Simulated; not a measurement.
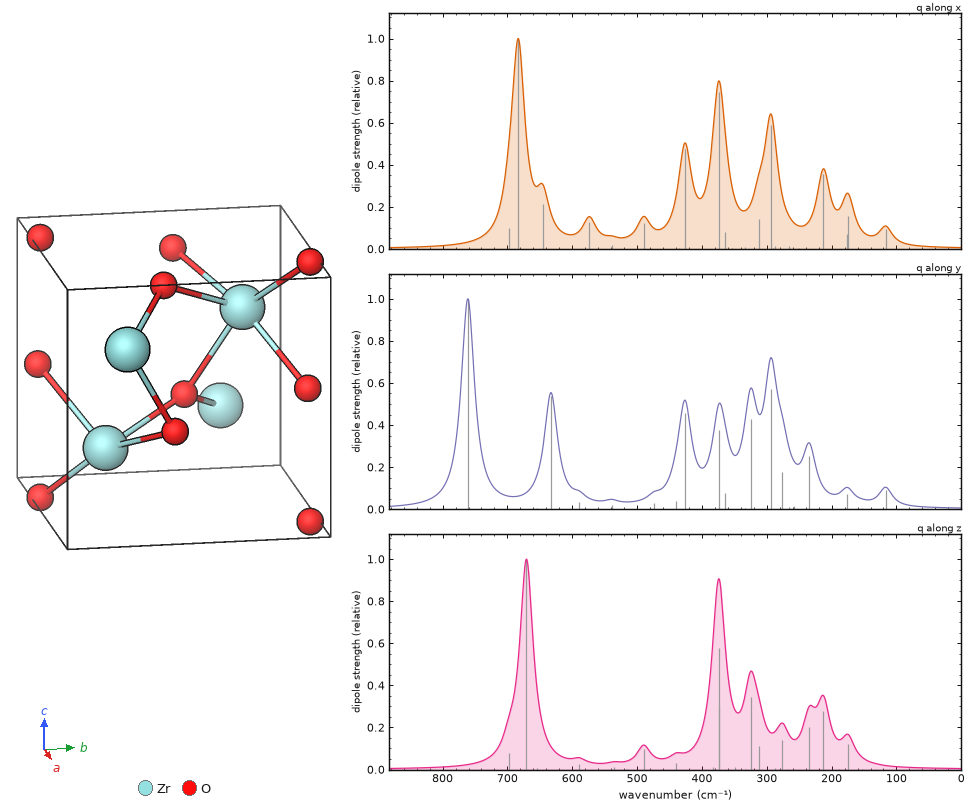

The plot gives the computed polar optical modes, transverse and longitudinal, for each direction of approach to the zone centre for ZrO₂, space group Pca2_1 (No. 29). Lines are broadened by Lorentzians of 25 cm⁻¹ full width; each panel is scaled to its strongest line. The conventional cell is drawn beside the plot.

Starting cell:
```cif
data_structure
_symmetry_space_group_name_H-M 'P 1'
_symmetry_Int_Tables_number 1
_cell_length_a 5.3239
_cell_length_b 5.0982
_cell_length_c 5.1280
_cell_angle_alpha 90.000
_cell_angle_beta 90.000
_cell_angle_gamma 90.000
_cell_volume 139.19
loop_
_atom_site_label
_atom_site_type_symbol
_atom_site_fract_x
_atom_site_fract_y
_atom_site_fract_z
_atom_site_occupancy
Zr1 Zr 0.96940 0.23424 0.75008 1
Zr2 Zr 0.03060 0.76576 0.25008 1
Zr3 Zr 0.46940 0.76576 0.75008 1
Zr4 Zr 0.53060 0.23424 0.25008 1
O1 O 0.63555 0.43498 0.89541 1
O2 O 0.36445 0.56502 0.39541 1
O3 O 0.13555 0.56502 0.89541 1
O4 O 0.86445 0.43498 0.39541 1
O5 O 0.77403 0.96542 0.99850 1
O6 O 0.22597 0.03458 0.49850 1
O7 O 0.27403 0.03458 0.99850 1
O8 O 0.72597 0.96542 0.49850 1
```

Calculation: optical phonons of an insulator on the approach to the zone centre along x, y and z with the field of polar modes, imaginary frequencies are negative; plane waves with PAW datasets. Level: PBE, no spin polarisation.

- wave cutoff: 420 eV
- k mesh: 4×6×6
- occupations: fixed
- pressure: 0 GPa

### Where do the polar lines stronger than 2 % of the strongest lie for each direction?

Along x the polar lines lie at 116.6, 174.6, 175.7, 212.6, 293.5, 312.1, 364.7, 374.2, 426.2, 489.8, 573.6, 645.4, 683.2, 697.2 cm⁻¹; along y the polar lines lie at 116.6, 175.7, 234.4, 275.8, 293.5, 324.7, 364.7, 373.6, 426.2, 439.4, 473.9, 589.1, 632.8, 761.0 cm⁻¹; along z the polar lines lie at 174.6, 212.6, 234.4, 275.8, 312.1, 324.7, 373.6, 374.2, 439.4, 489.8, 589.1, 670.6, 697.2 cm⁻¹.

Keep in mind: response not fully shown to be converged on the k mesh.

The computed values:

```json
{"at": "x", "frequency (cm⁻¹)": "116.6", "dipole strength ((D/Å)²/amu)": "7.81"}
{"at": "x", "frequency (cm⁻¹)": "154.0", "dipole strength ((D/Å)²/amu)": "0.011"}
{"at": "x", "frequency (cm⁻¹)": "156.5", "dipole strength ((D/Å)²/amu)": "0"}
{"at": "x", "frequency (cm⁻¹)": "170.0", "dipole strength ((D/Å)²/amu)": "0"}
{"at": "x", "frequency (cm⁻¹)": "174.6", "dipole strength ((D/Å)²/amu)": "13.2"}
{"at": "x", "frequency (cm⁻¹)": "175.7", "dipole strength ((D/Å)²/amu)": "6.08"}
{"at": "x", "frequency (cm⁻¹)": "183.9", "dipole strength ((D/Å)²/amu)": "0"}
{"at": "x", "frequency (cm⁻¹)": "212.6", "dipole strength ((D/Å)²/amu)": "30"}
{"at": "x", "frequency (cm⁻¹)": "250.4", "dipole strength ((D/Å)²/amu)": "0.253"}
{"at": "x", "frequency (cm⁻¹)": "266.0", "dipole strength ((D/Å)²/amu)": "1.05"}
{"at": "x", "frequency (cm⁻¹)": "287.0", "dipole strength ((D/Å)²/amu)": "0.985"}
{"at": "x", "frequency (cm⁻¹)": "289.7", "dipole strength ((D/Å)²/amu)": "0.326"}
{"at": "x", "frequency (cm⁻¹)": "292.9", "dipole strength ((D/Å)²/amu)": "0"}
{"at": "x", "frequency (cm⁻¹)": "293.5", "dipole strength ((D/Å)²/amu)": "49.2"}
{"at": "x", "frequency (cm⁻¹)": "312.1", "dipole strength ((D/Å)²/amu)": "12"}
{"at": "x", "frequency (cm⁻¹)": "333.4", "dipole strength ((D/Å)²/amu)": "0.658"}
{"at": "x", "frequency (cm⁻¹)": "352.9", "dipole strength ((D/Å)²/amu)": "0.462"}
{"at": "x", "frequency (cm⁻¹)": "364.7", "dipole strength ((D/Å)²/amu)": "6.81"}
{"at": "x", "frequency (cm⁻¹)": "374.2", "dipole strength ((D/Å)²/amu)": "62.6"}
{"at": "x", "frequency (cm⁻¹)": "377.6", "dipole strength ((D/Å)²/amu)": "0"}
{"at": "x", "frequency (cm⁻¹)": "426.2", "dipole strength ((D/Å)²/amu)": "39.7"}
{"at": "x", "frequency (cm⁻¹)": "435.6", "dipole strength ((D/Å)²/amu)": "0.367"}
{"at": "x", "frequency (cm⁻¹)": "450.3", "dipole strength ((D/Å)²/amu)": "0"}
{"at": "x", "frequency (cm⁻¹)": "489.8", "dipole strength ((D/Å)²/amu)": "10.3"}
{"at": "x", "frequency (cm⁻¹)": "514.8", "dipole strength ((D/Å)²/amu)": "0.028"}
{"at": "x", "frequency (cm⁻¹)": "537.5", "dipole strength ((D/Å)²/amu)": "0"}
{"at": "x", "frequency (cm⁻¹)": "539.2", "dipole strength ((D/Å)²/amu)": "1.6"}
{"at": "x", "frequency (cm⁻¹)": "573.6", "dipole strength ((D/Å)²/amu)": "10.9"}
{"at": "x", "frequency (cm⁻¹)": "604.8", "dipole strength ((D/Å)²/amu)": "0"}
{"at": "x", "frequency (cm⁻¹)": "633.7", "dipole strength ((D/Å)²/amu)": "0"}
{"at": "x", "frequency (cm⁻¹)": "645.4", "dipole strength ((D/Å)²/amu)": "17.9"}
{"at": "x", "frequency (cm⁻¹)": "683.2", "dipole strength ((D/Å)²/amu)": "83.7"}
{"at": "x", "frequency (cm⁻¹)": "697.2", "dipole strength ((D/Å)²/amu)": "8.37"}
{"at": "y", "frequency (cm⁻¹)": "116.6", "dipole strength ((D/Å)²/amu)": "7.81"}
{"at": "y", "frequency (cm⁻¹)": "153.4", "dipole strength ((D/Å)²/amu)": "0.402"}
{"at": "y", "frequency (cm⁻¹)": "156.5", "dipole strength ((D/Å)²/amu)": "0"}
{"at": "y", "frequency (cm⁻¹)": "170.0", "dipole strength ((D/Å)²/amu)": "0"}
{"at": "y", "frequency (cm⁻¹)": "175.7", "dipole strength ((D/Å)²/amu)": "6.08"}
{"at": "y", "frequency (cm⁻¹)": "183.9", "dipole strength ((D/Å)²/amu)": "0"}
{"at": "y", "frequency (cm⁻¹)": "184.0", "dipole strength ((D/Å)²/amu)": "0.098"}
{"at": "y", "frequency (cm⁻¹)": "234.4", "dipole strength ((D/Å)²/amu)": "21.8"}
{"at": "y", "frequency (cm⁻¹)": "258.2", "dipole strength ((D/Å)²/amu)": "1.32"}
{"at": "y", "frequency (cm⁻¹)": "266.0", "dipole strength ((D/Å)²/amu)": "1.05"}
{"at": "y", "frequency (cm⁻¹)": "275.8", "dipole strength ((D/Å)²/amu)": "15.2"}
{"at": "y", "frequency (cm⁻¹)": "288.2", "dipole strength ((D/Å)²/amu)": "0.07"}
{"at": "y", "frequency (cm⁻¹)": "292.9", "dipole strength ((D/Å)²/amu)": "0"}
{"at": "y", "frequency (cm⁻¹)": "293.5", "dipole strength ((D/Å)²/amu)": "49.2"}
{"at": "y", "frequency (cm⁻¹)": "324.3", "dipole strength ((D/Å)²/amu)": "0.521"}
{"at": "y", "frequency (cm⁻¹)": "324.7", "dipole strength ((D/Å)²/amu)": "37.2"}
{"at": "y", "frequency (cm⁻¹)": "333.4", "dipole strength ((D/Å)²/amu)": "0.658"}
{"at": "y", "frequency (cm⁻¹)": "364.7", "dipole strength ((D/Å)²/amu)": "6.81"}
{"at": "y", "frequency (cm⁻¹)": "373.6", "dipole strength ((D/Å)²/amu)": "32.5"}
{"at": "y", "frequency (cm⁻¹)": "377.6", "dipole strength ((D/Å)²/amu)": "0"}
{"at": "y", "frequency (cm⁻¹)": "426.2", "dipole strength ((D/Å)²/amu)": "39.7"}
{"at": "y", "frequency (cm⁻¹)": "439.4", "dipole strength ((D/Å)²/amu)": "3.43"}
{"at": "y", "frequency (cm⁻¹)": "450.3", "dipole strength ((D/Å)²/amu)": "0"}
{"at": "y", "frequency (cm⁻¹)": "473.9", "dipole strength ((D/Å)²/amu)": "2.49"}
{"at": "y", "frequency (cm⁻¹)": "514.8", "dipole strength ((D/Å)²/amu)": "0.006"}
{"at": "y", "frequency (cm⁻¹)": "537.5", "dipole strength ((D/Å)²/amu)": "0"}
{"at": "y", "frequency (cm⁻¹)": "539.2", "dipole strength ((D/Å)²/amu)": "1.6"}
```
(the first 60 of 99 rows)

Time and hardware: the PBE phonon run behind this needed 22 min of wall time on one thread of Intel Xeon Platinum 8488C (Sapphire Rapids), with a peak memory of 2.2 GiB. Launch command: `dft run input.yaml --threads 1 --pin off --max-ram 2560MiB --backend cpu --events-out ev --progress --plain --runs-dir out`. The host was shared, so the time is rough. The program was a development build.
